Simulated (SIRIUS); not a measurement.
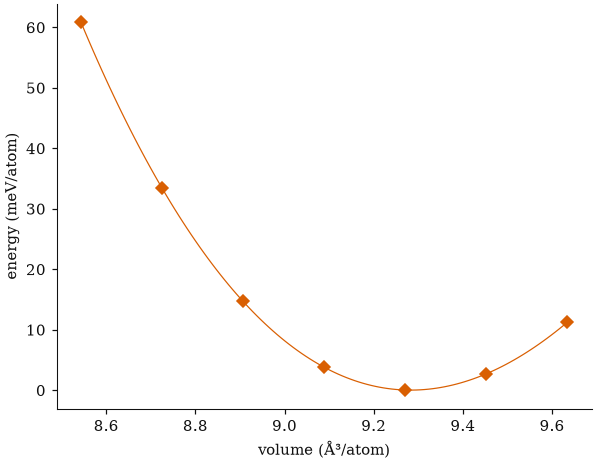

The picture above shows the energy against volume for NbB₂, space group P6/mmm (No. 191).

The given structure:
```
Nb B
1.0
     3.08600    0.00000    0.00000
    -1.54300    2.67255    0.00000
     0.00000    0.00000    3.30600
Nb B
1 2
Direct
  0.00000 0.00000 0.00000
  0.66667 0.33333 0.50000
  0.33333 0.66667 0.50000
```

How it was computed, with SIRIUS 7.12.0: all-electron LAPW DFT, no spin polarisation; energies at scaled volumes of the given cell, shape and fractions fixed, counted from the fit's minimum, third-order Birch-Murnaghan fit. Level: PBE.

k mesh 10×10×8; occupations Fermi–Dirac; smearing width 0.05 eV; potentials all electron FP LAPW; program settings basis apw+lo standard, gk cutoff 4.01 1/bohr, pw cutoff 21 1/bohr.

This calculation gives: equilibrium volume 9.28 Å³/atom and bulk modulus 288 GPa.

Now the level changes from PBE to PBEsol. How do these quantities change?

The equilibrium volume falls from 9.28 to 9.10 Å³/atom (−1.9 %) and the bulk modulus rises from 288 to 302 GPa (+4.9 %).

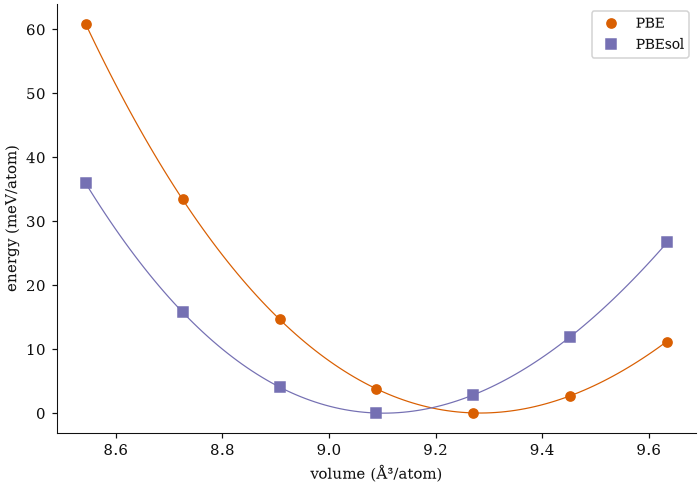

The two results together.

For both, limits of the calculation: shape and atomic fractions are frozen while scaling, which makes layered, chain and framework solids too stiff.

V0 and the bulk modulus come from third-order Birch–Murnaghan fits.

Wall-clock times with 3 atoms in the input: PBEsol equation of state, 8.8 min on one thread of Intel Xeon Platinum 8488C (Sapphire Rapids); PBE equation of state, 10 min on one thread of Arm Neoverse V1. The times give a sense of scale, and aren't a controlled comparison. The hosts were shared with other jobs, which can slow a run.
